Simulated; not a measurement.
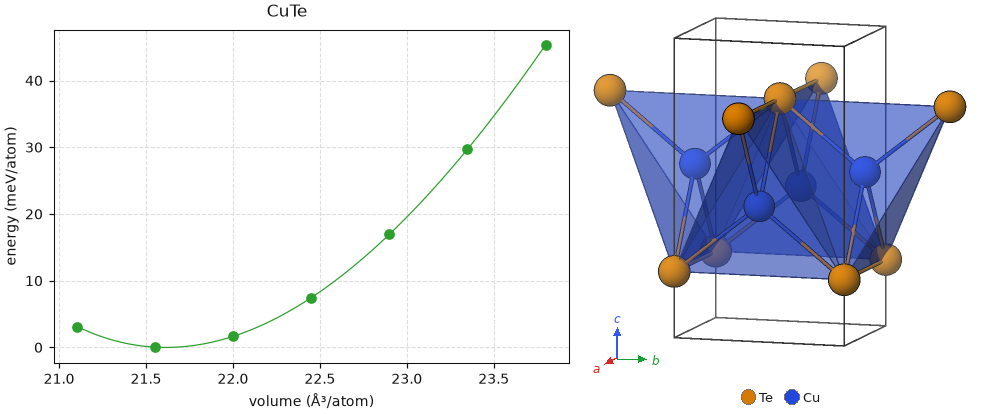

The plot gives the computed energy against volume for CuTe, space group Pmmn (No. 59). The conventional cell is drawn beside the plot.

The given structure:
```cif
data_structure
_symmetry_space_group_name_H-M 'P 1'
_symmetry_Int_Tables_number 1
_cell_length_a 3.1550
_cell_length_b 4.0920
_cell_length_c 6.9560
_cell_angle_alpha 90.000
_cell_angle_beta 90.000
_cell_angle_gamma 90.000
_cell_volume 89.80
loop_
_atom_site_label
_atom_site_type_symbol
_atom_site_fract_x
_atom_site_fract_y
_atom_site_fract_z
_atom_site_occupancy
Te1 Te 0.50000 0.50000 0.77870 1
Te2 Te 0.00000 0.00000 0.22130 1
Cu1 Cu 0.50000 0.00000 0.54730 1
Cu2 Cu 0.00000 0.50000 0.45270 1
```

Calculation: plane-wave DFT, no spin polarisation; energies at scaled volumes of the given cell, shape and fractions fixed, counted from the fit's minimum, third-order Birch-Murnaghan fit. Level: PBEsol.

- k mesh: 8×7×4
- occupations: Fermi–Dirac
- smearing width: 0.05 eV
- potentials: built-in PAW
- wave cutoff: 420 eV
- density cutoff: 1680 eV

From this curve and the settings, what does the calculation give for the pressure at the same points?

The pressure falls from 2.02 GPa at volume 21.10 Å³/atom to −6.05 GPa at 23.80 Å³/atom, and changes sign near 21.62 Å³/atom.

```tsv
volume (Å³/atom)	pressure (GPa)
21.10	2.02
21.55	0.23
22.00	-1.36
22.45	-2.75
22.90	-3.99
23.35	-5.08
23.80	-6.05
```

Keep in mind: the atomic fractions, and in a volume scan the shape, are frozen while scaling, which makes layered, chain and framework solids too stiff.

A run of the PBEsol equation of state behind this (4 atoms in its input) took 2.1 min of wall time on one thread of Intel Xeon at 2.3 GHz. The host was shared, so the time is rough. The program was a development build.
